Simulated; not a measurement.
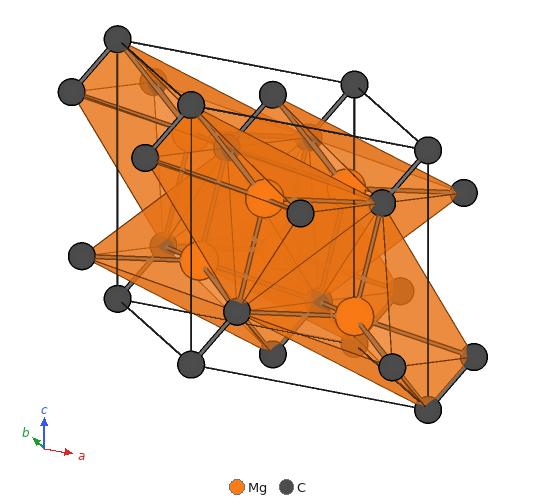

Polyhedral model, viewed slightly off an axis. Lines trace the edges of the conventional unit cell. Some atoms of the next cells are drawn as well.

Mg₂C₃, space group C2/m (No. 12), a = 4.90 Å, b = 4.80 Å, c = 5.15 Å, α = 90.00°, β = 105.29°, γ = 90.00°.

Level of theory: DFT PBE, scalar-relativistic, plane waves, PAW. Settings were a kinetic-energy cutoff of 420 eV, k-points about 0.23 Å⁻¹ apart, Gaussian smearing of 0.02 eV, no spin polarisation.

What is the band gap, if any?

Answer. A semiconductor at this level, with a gap of 1.52 eV on the k-mesh (the true edges may lie between mesh points, so the gap can be somewhat smaller).

The cell started as a structure based on an entry of the Crystallography Open Database. It was relaxed at fixed volume with the program, DFT PBE, scalar-relativistic, plane waves, PAW.

At this level of theory the cell isn't at rest (stretched, at -5 GPa), so its distances can differ from those at equilibrium, the more so the softer the solid.

Cost: a run of the PBE fixed-volume relaxation behind this (5 atoms in its input) needed 47 s on one thread of Arm Neoverse V1. The command was `dft run input.yaml --threads 1 --pin off --max-ram 2560MiB --backend cpu --events-out ev --progress --plain --runs-dir out`. The host was shared, so the time is rough. The program was a development build.
